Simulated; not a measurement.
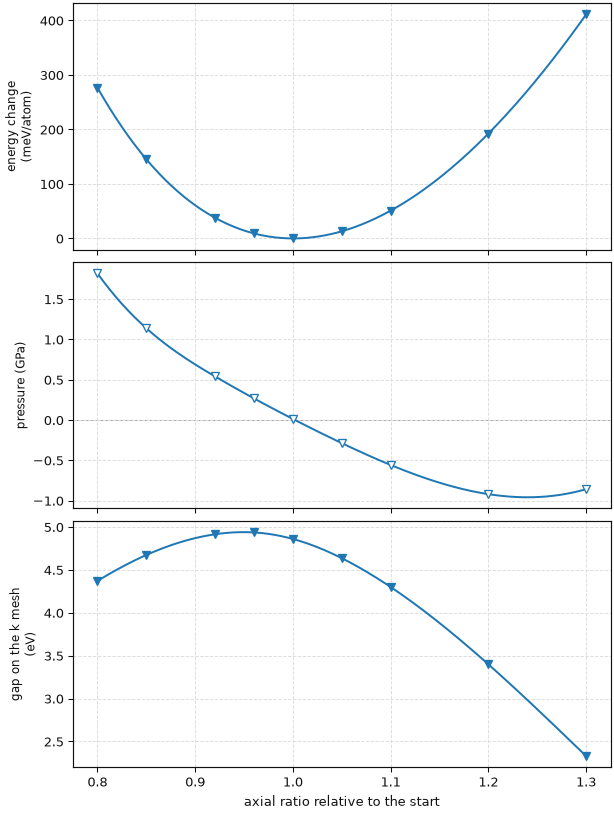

The plot gives the computed energy change, pressure and gap on the k mesh against relative axial ratio for CaF₂, space group P4/mmm (No. 123).

Cell as given: a = 3.620 Å, b = 3.620 Å, c = 2.920 Å, α = 90.00°, β = 90.00°, γ = 90.00°; 3 atoms.

How it was computed, with an electronic-structure code: deformation of a crystal at fixed volume, lengths along the axis scaled against those across it, fractional coordinates fixed, by plane-wave density functional theory with PAW datasets, free energies less that of the undisturbed cell, pressure positive in compression; scalar-relativistic. Level: LDA, no spin polarisation.

- wave cutoff: 420 eV
- k mesh: 8×8×8
- occupations: Gaussian
- smearing width: 0.05 eV
- k shift: (0, 0, 0) (mesh steps)
- start: relaxed
- path: tetragonal
- axis direction: (0, 0, 1) (Cartesian unit vector)

Give the values behind the plot as a table.

```json
{"axial ratio relative to the start": "0.80", "energy change (meV/atom)": "277", "pressure (GPa)": "1.820", "gap on the k mesh (eV)": "4.370"}
{"axial ratio relative to the start": "0.85", "energy change (meV/atom)": "145", "pressure (GPa)": "1.139", "gap on the k mesh (eV)": "4.673"}
{"axial ratio relative to the start": "0.92", "energy change (meV/atom)": "38", "pressure (GPa)": "0.543", "gap on the k mesh (eV)": "4.914"}
{"axial ratio relative to the start": "0.96", "energy change (meV/atom)": "9", "pressure (GPa)": "0.269", "gap on the k mesh (eV)": "4.936"}
{"axial ratio relative to the start": "1.00", "energy change (meV/atom)": "0", "pressure (GPa)": "0.013", "gap on the k mesh (eV)": "4.860"}
{"axial ratio relative to the start": "1.05", "energy change (meV/atom)": "13", "pressure (GPa)": "-0.287", "gap on the k mesh (eV)": "4.636"}
{"axial ratio relative to the start": "1.10", "energy change (meV/atom)": "51", "pressure (GPa)": "-0.558", "gap on the k mesh (eV)": "4.300"}
{"axial ratio relative to the start": "1.20", "energy change (meV/atom)": "192", "pressure (GPa)": "-0.920", "gap on the k mesh (eV)": "3.399"}
{"axial ratio relative to the start": "1.30", "energy change (meV/atom)": "411", "pressure (GPa)": "-0.858", "gap on the k mesh (eV)": "2.329"}
```

Caveats: the atomic fractions, and in a volume scan the shape, are frozen while scaling, which makes layered, chain and framework solids too stiff.

Timing: 9 of the runs behind this (LDA single point; inputs of 3 atoms) took 4.3 to 6.2 s of wall time each (median 4.8 s), on one thread of AMD EPYC (Zen 3). Launch command: `dft run input.yaml --threads 1 --pin off --max-ram 2560MiB --backend cpu --events-out ev --progress --plain --runs-dir out`. The hosts were shared with other jobs. The program was a development build.
